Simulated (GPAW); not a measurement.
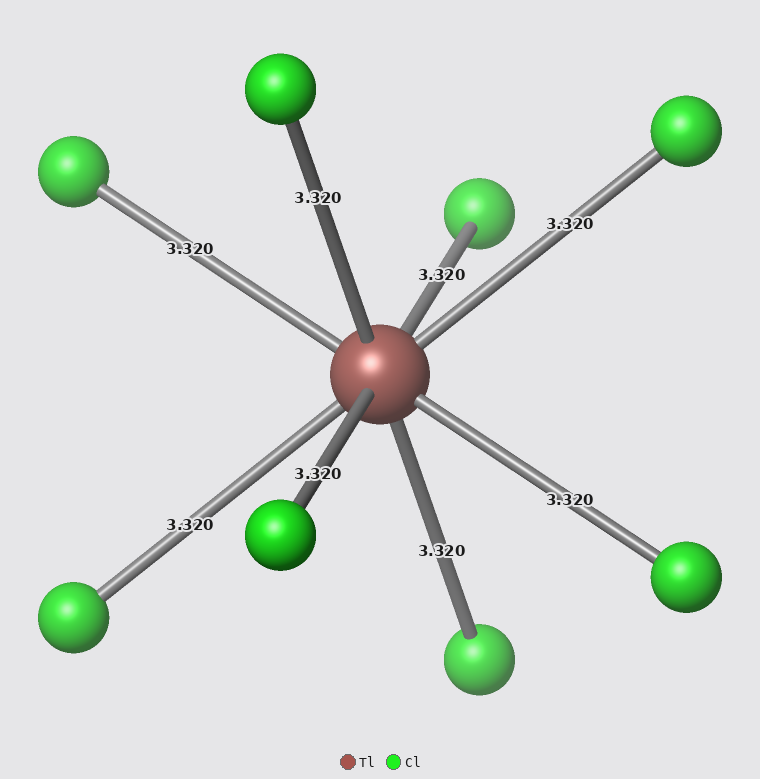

The surroundings of site Tl1 (at 0.000, 0.000, 0.000) in TlCl in space group Pm-3m, with bond lengths in Å.

Origin of the cell: an entry of the Crystallography Open Database, as set up for an electronic-structure calculation.

```yaml
crystal:
  lattice:
    - [3.83400, 0.00000, 0.00000]
    - [0.00000, 3.83400, 0.00000]
    - [0.00000, 0.00000, 3.83400]
  atoms:
    - { symbol: Tl, position: [0.00000, 0.00000, 0.00000] }
    - { symbol: Cl, position: [0.50000, 0.50000, 0.50000] }
```

Bond valence s = exp((R0 − d)/b), R0 fitted to published crystal structures with b = 0.37 Å; R0 in Å: Tl+–Cl 2.539.

Calculate the bond-valence sum of Tl1 from the bonds drawn.

Answer. 8 × 0.121 = 0.97 v.u., against a formal valence of 1: a close match.

And over the whole structure?

Answer.
```tsv
site	x, y, z	formal valence	bond-valence sum	difference
Tl1	0.000, 0.000, 0.000	+1	0.97	-0.03
Cl1	0.500, 0.500, 0.500	−1	0.97	-0.03
```

These sums include all anions within 5 Å. The global instability index (root mean square of the differences over all atoms) is 0.03 v.u.: little strain. The cell was not relaxed for this table, and a volume that is off by a few per cent shifts all sums together.

The PBE single point behind this (2 atoms in its input) took 22 s (wall time) on one thread of Arm Neoverse N1. The host was shared with other jobs, which can slow a run.
